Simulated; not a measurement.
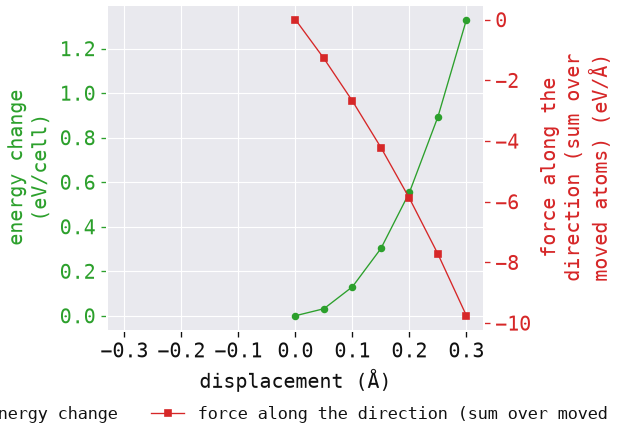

The figure shows the energy change and force along the direction (sum over moved atoms) against displacement for BN, space group P6_3mc (No. 186).

The given structure:
```xyz
4
Lattice="2.5546 0.0000 0.0000 -1.2773 2.2123 0.0000 0.0000 0.0000 4.2245" Properties=species:S:1:pos:R:3 pbc="T T T"
B     1.2773    0.7374    4.2237
B     0.0000    1.4749    2.1114
N     1.2773    0.7374    2.6411
N     0.0000    1.4749    0.5289
```

Calculation: one atom of a crystal moved along a line, all else fixed, by plane-wave density functional theory with PAW datasets, free energies less that of the undisturbed cell; scalar-relativistic. Level: PBE, no spin polarisation.

- wave cutoff: 420 eV
- k mesh: 12×12×6
- occupations: Gaussian
- smearing width: 0.05 eV
- k shift: (0, 0, 0) (mesh steps)
- start: relaxed
- moved atom: 1
- direction: (0.7071, 0.7071, 0) (Cartesian unit vector)

The points at displacement −0.30 Å, −0.20 Å and −0.10 Å are left out of the plot. What values does the calculation give there?

```csv
displacement (Å),energy change (eV/cell),force along the direction (sum over moved atoms) (eV/Å)
-0.30,0.87,5.1
-0.20,0.42,3.9
-0.10,0.11,2.2
```

Timing: 10 of the runs behind this (PBE single point; inputs of 4 atoms) needed 1.5 to 19 s of wall time each (median 13 s), on 1 to 2 threads of Arm Neoverse V1 or Intel Xeon Platinum 8259CL (Skylake/Cascade Lake). The hosts were shared with other jobs. The program was a development build.
